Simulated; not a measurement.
# Calculations on Ru

Part 1: Relaxation

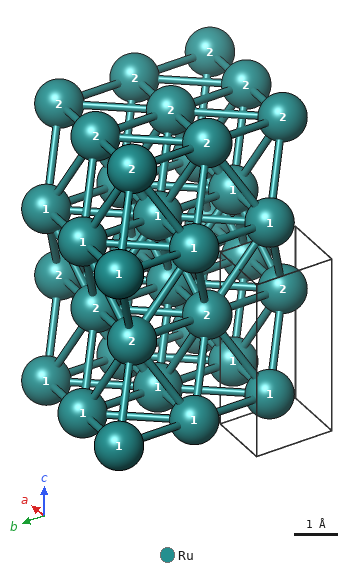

This is the input geometry for a relaxation of solid Ru (set up in P6_3/mmc). The picture is a ball-and-stick view of the cell of the calculation, repeated 3 × 3 × 2 with one cell outlined, seen from a free direction.

Method: DFT PBEsol, scalar-relativistic, plane waves, PAW.

Input
```yaml
crystal:
  lattice:
    - [2.7057993342, 0.0, 0.0]
    - [-1.3528996671, 2.343290961, 0.0]
    - [0.0, 0.0, 4.2819]
  atoms:
    - { symbol: Ru, position: [0.3333333333, 0.6666666667, 0.25] }
    - { symbol: Ru, position: [0.6666666667, 0.3333333333, 0.75] }
basis:
  ecutwfc: 420
kpoints:
  mp_grid: { grid: [18, 18, 10] }
hamiltonian:
  xc: pbesol
scf:
  occupations: { method: gaussian, width: 0.1 }
output:
  forces: true
  stress: true
  eigenvalues: true
relax:
  adjacent_minimum: "off"
  f_tol: 0.005
  max_steps: 80
  cell: { stress_tol: 0.05 }
```

Launched with:
```bash
dft run input.yaml --threads 2 --pin off --max-ram 5120MiB --backend cpu --events-out ev --progress --plain --runs-dir out
```

**Predict the outcome.**

The atoms keep their places relative to the cell (all moves are under 0.005 Å). The drawn cell changes as follows: a = b 2.706 → 2.690 Å (−0.6 %), c 4.282 → 4.252 Å (−0.7 %); the volume changes by −1.9 %. Among the contacts that change: Ru1–Ru2 2.650 → 2.633 Å, Ru1–Ru1 2.706 → 2.690 Å. The space group stays P6_3/mmc (No. 194). After 2 accepted moves (4 points after the start) the energy has fallen by 5.2 meV per atom. All forces vanish by symmetry, so only the cell relaxes. The pressure goes from −6.34 to 0.01 GPa. The line search rejected the trial step at point 1 of the run, counted from 0. At 1 point the geometry stayed and the basis and grid were re-selected for the new cell (energy shift of 0.1 meV per atom at most each time).

Part 2: Relaxation

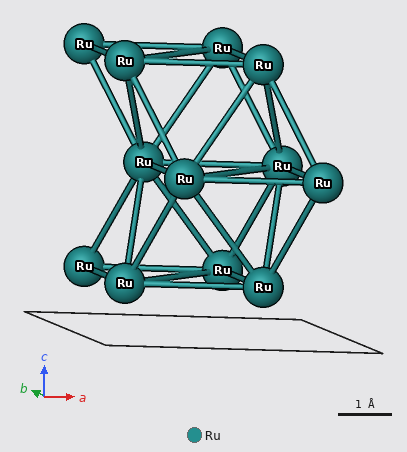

Starting structure of a slab of composition Ru (cut from the P6_3/mmc phase). A ball-and-stick model of the cell of the calculation, outlined in the plane, without the vacuum, seen slightly off an axis.

Case: clean slab, lower half held. The slab is the (0 0 1) face of Ru. 4 atoms are held fixed.

Method: DFT r2SCAN, scalar-relativistic, plane waves, PAW.

Input file:
```yaml
crystal:
  lattice:
    - [5.4046964985, 0.0, 0.0]
    - [-2.7023482493, 4.6806044675, 0.0]
    - [0.0, 0.0, 21.2659655214]
  atoms:
    - { symbol: Ru, position: [0.1666666667, 0.3333333333, 0.3996996982] }
    - { symbol: Ru, position: [0.1666666667, 0.8333333333, 0.3996996982] }
    - { symbol: Ru, position: [0.6666666667, 0.3333333333, 0.3996996982] }
    - { symbol: Ru, position: [0.6666666667, 0.8333333333, 0.3996996982] }
    - { symbol: Ru, position: [0.3333333333, 0.1666666667, 0.5] }
    - { symbol: Ru, position: [0.3333333333, 0.6666666667, 0.5] }
    - { symbol: Ru, position: [0.8333333333, 0.1666666667, 0.5] }
    - { symbol: Ru, position: [0.8333333333, 0.6666666667, 0.5] }
    - { symbol: Ru, position: [0.1666666667, 0.3333333333, 0.6003003018] }
    - { symbol: Ru, position: [0.1666666667, 0.8333333333, 0.6003003018] }
    - { symbol: Ru, position: [0.6666666667, 0.3333333333, 0.6003003018] }
    - { symbol: Ru, position: [0.6666666667, 0.8333333333, 0.6003003018] }
basis:
  ecutwfc: 500
kpoints:
  mp_grid: { grid: [6, 6, 1] }
hamiltonian:
  xc: r2scan
scf:
  occupations: { method: gaussian, width: 0.1 }
output:
  forces: true
  eigenvalues: true
relax:
  adjacent_minimum: "off"
  f_tol: 0.03
  max_steps: 70
  constraints: [{ sites: [0, 1, 2, 3] }]
efield:
  axis: 3
  dipole_correction: true
  ramp_width: 0.04
```

Run as
```bash
dft run input.yaml --threads 4 --pin off --max-ram 10240MiB --backend cpu --events-out ev --progress --plain --runs-dir out
```

Question: Where does the constrained relaxation end?

Answer: The energy falls by 0.310 eV per cell of the calculation in 2 accepted moves (3 points after the start). Largest force component: 0.99 eV/Å at the start, 0.029 eV/Å at the end. 1 step only repeated the SCF at the same geometry. The largest moves, 0.14 Å, are those of Ru9, Ru10, Ru11 and Ru12. Ru9 goes along the normal (−c). The cell stays as it was. Among the contacts that change: Ru5–Ru10 2.643 → 2.584 Å, Ru1–Ru5 2.643 → 2.586 Å. The run took 110 s on 4 threads of Intel(R) Xeon(R) Platinum 8375C CPU @ 2.90GHz (Ice Lake), on a shared host, peak memory 2.6 GiB.

Step by step:

| step | E − E(0), meV/atom | largest force component, eV/Å | note |
| --- | --- | --- | --- |
| 0 | 0.00 | 0.9930 |  |
| 1 | -22.73 | 0.4878 |  |
| 2 | -25.86 | 0.0286 |  |
| 3 | -25.86 | 0.0291 | same geometry, SCF repeated |

The end point in the same view:

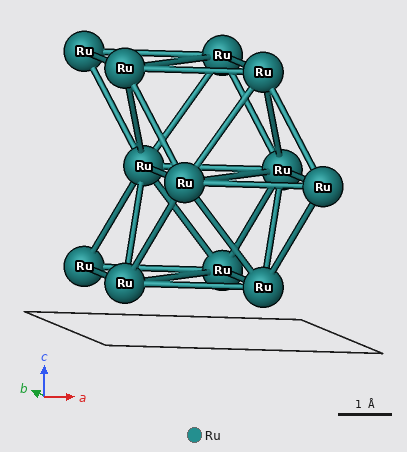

Part 3: Scan

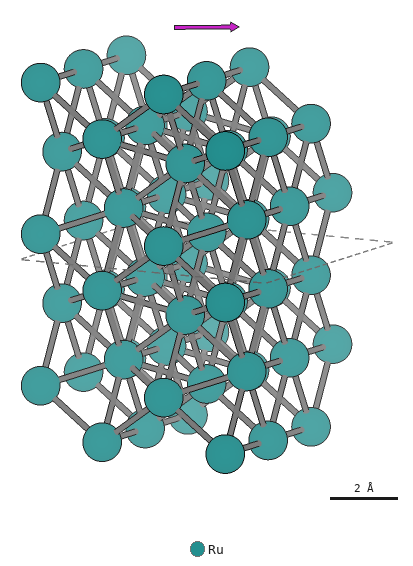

A scan of solid Ru (P6_3/mmc): the crystal above a cut along the (1 0 0) plane of the conventional cell (between a plane of Ru below and one of Ru above, 1.55 Å apart) is slid rigidly by fractions of an in-plane lattice vector 5.03 Å long (a generalised stacking fault). One cut stands in each cell, which starts 9.3 Å high; nothing is relaxed, and the dashed outline marks the cut, the arrow on top the direction of slip. The picture shows the perfect crystal around the cut (dashed). The picture is a ball-and-stick view of the layers on both sides of the cut, seen from the side, nearly along the cut plane.

Method: DFT PBEsol, scalar-relativistic, plane waves, PAW. Set-up: plane-wave cutoff 420 eV; k-point mesh 22 × 14 × 7; occupations gaussian; smearing width 0.15 eV; no spin polarisation. Energies (free energies at the smearing named) are counted from the relaxed crystal.

Input file:
```yaml
crystal:
  lattice:
    - [1.3447619998, -2.3291961078, 0.0]
    - [0.0, 0.0, -4.2519209491]
    - [8.0685719989, 4.6583922155, 0.0]
  atoms:
    - { symbol: Ru, position: [0.5, 0.75, 0.0833333333] }
    - { symbol: Ru, position: [0.0, 0.75, 0.3333333333] }
    - { symbol: Ru, position: [0.5, 0.75, 0.5833333333] }
    - { symbol: Ru, position: [0.0, 0.75, 0.8333333333] }
    - { symbol: Ru, position: [0.0, 0.25, 0.1666666667] }
    - { symbol: Ru, position: [0.5, 0.25, 0.4166666667] }
    - { symbol: Ru, position: [0.0, 0.25, 0.6666666667] }
    - { symbol: Ru, position: [0.5, 0.25, 0.9166666667] }
basis:
  ecutwfc: 420
kpoints:
  mp_grid: { grid: [22, 14, 7] }
hamiltonian:
  xc: pbesol
scf:
  occupations: { method: gaussian, width: 0.15 }
output:
  forces: true
  stress: true
  eigenvalues: true
```

Run as
```bash
dft run input.yaml --threads 2 --pin off --max-ram 5120MiB --backend cpu --events-out ev --progress --plain --runs-dir out
```

Q: What energies does the calculation give (the slip: 0.000, 0.167, 0.333, 0.500, 1.000)?

A:
```
slip (fraction of the lattice vector)  γ (mJ/m²)
                                0.000          0
                                0.167       2538
                                0.333       5715
                                0.500       6938
                                1.000          0
```

Points that are alike by symmetry were computed once.

The curve starts and ends at zero, since a full lattice vector restores the crystal. Its highest computed point is 6938 mJ/m² at slip 0.50. The points are too sparse to place its extrema closely. Relaxation across the fault would lower the values.

As a plot (hollow markers are points alike by symmetry):

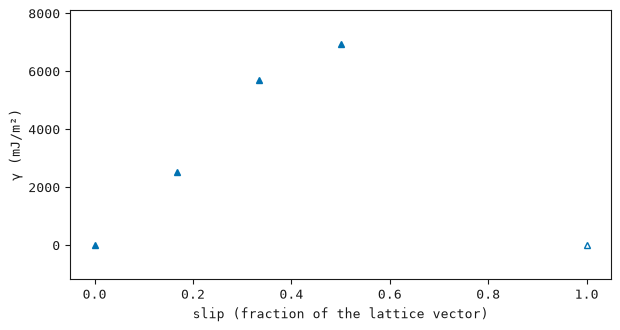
